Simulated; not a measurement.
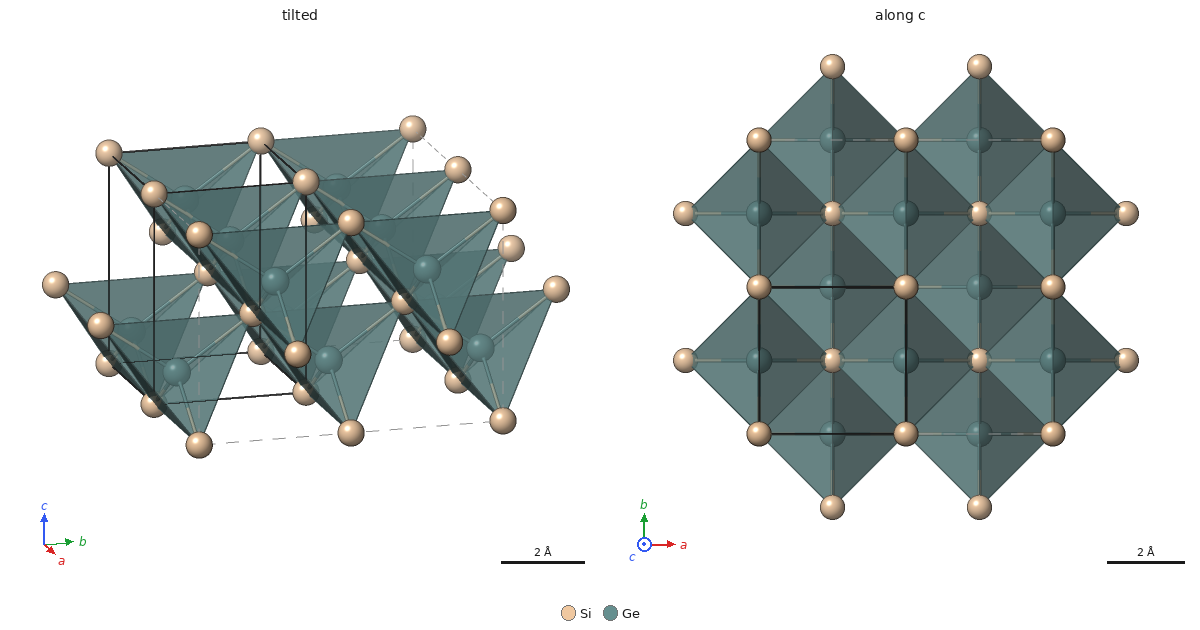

This polyhedral model is shown slightly off an axis and along the c axis. The structure is repeated 2×2×1 times; solid lines mark one conventional unit cell. A few atoms beyond the faces are included. Cell: a = 3.821 Å, b = 3.821 Å, c = 5.266 Å, α = 90.00°, β = 90.00°, γ = 90.00°.

Describe the arrangement of the atoms.

It has the composition SiGe. The symmetry is that of I-4m2 (No. 119), on a body-centred tetragonal lattice. Content of the cell: 2 Si, 2 Ge (Z = 2). The polyhedra are GeSi4 tetrahedra; they share corners. Si bonds to four Ge in a tetrahedral arrangement at about 2.3 Å. Each Ge atom is coordinated by four Si in a tetrahedral arrangement at about 2.3 Å. The bonds build a three-dimensional framework.

The cell started as a structure listed in the Materials Project. The cell was then strained or its atoms displaced on purpose. The program was used for an electronic-structure calculation on it.

At this level of theory the cell isn't at rest (compressed, at 13 GPa), so its distances can differ from those at equilibrium, the more so the softer the solid.

Timing: the PBE single point behind this (2 atoms in its input) took 1 s of wall time on one thread (processor not recorded). The command was `dft run input.yaml --threads 1 --pin off --max-ram 1228MiB --backend cpu --events-out ev --progress --plain --runs-dir out`. The program was a development build.
